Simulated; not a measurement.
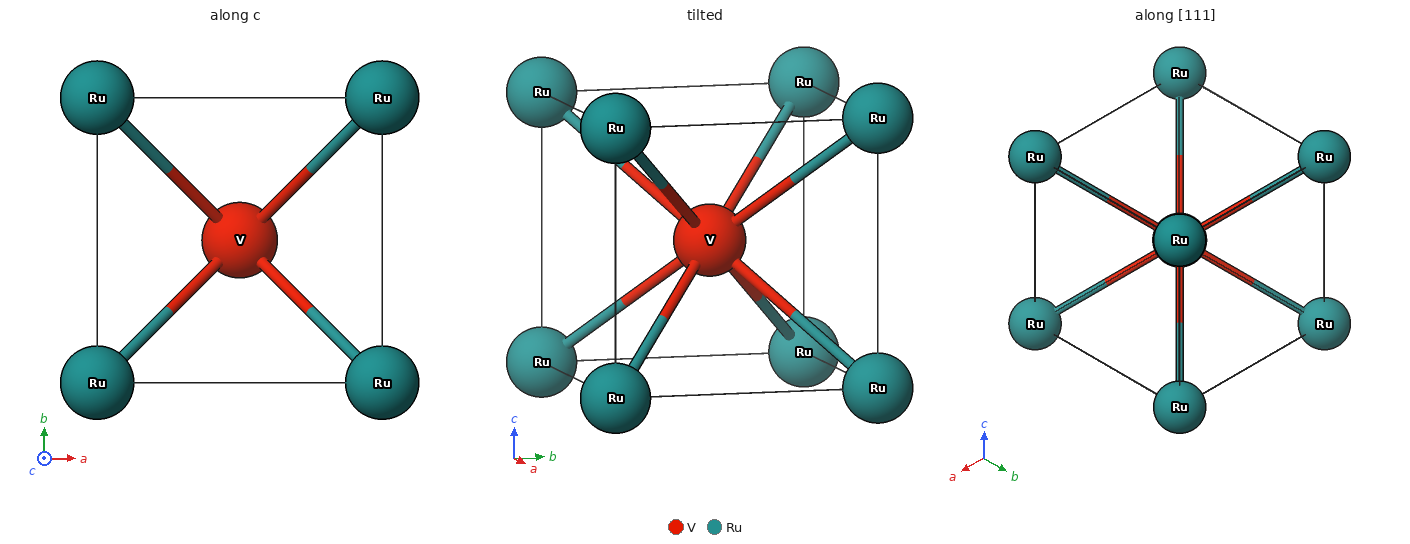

The structure above is drawn in ball-and-stick style and viewed along the c axis, slightly off an axis and along [111]. Lines trace the edges of the conventional unit cell.

Unit-cell dimensions: a = 3.00 Å, b = 3.00 Å, c = 3.00 Å, α = 90.00°, β = 90.00°, γ = 90.00°.

Pairs joined by sticks: Ru–V up to 2.91 Å (cut-off distances).

Question: Which compound is drawn?

Answer: VRu. The cell holds 1 V, 1 Ru, counting shared atoms by their share.

Question: Identify the space group.

Answer: Pm-3m (No. 221), with V on 1b and Ru on 1a.

Question: Structure type?

Answer: Caesium chloride (CsCl, B2) type.

Question: To which atoms is each V bonded?

Answer: Eight Ru in a cubic arrangement at about 2.6 Å. Some metal-metal contacts may not be counted.

Question: Describe the connectivity.

Answer: The bonds build a three-dimensional framework.

The structure comes from a structure as deposited in the Crystallography Open Database. Earlier steps of the study may have refined or changed the cell and positions. It went into a calculation with the program.

Timing: the PBE single point behind this (2 atoms in its input) needed 2.8 s of wall time on one thread of Intel Xeon at 2.6 GHz (Ice Lake), with a peak memory of 0.38 GiB. The host was shared, so the time is rough. The program was a development build.
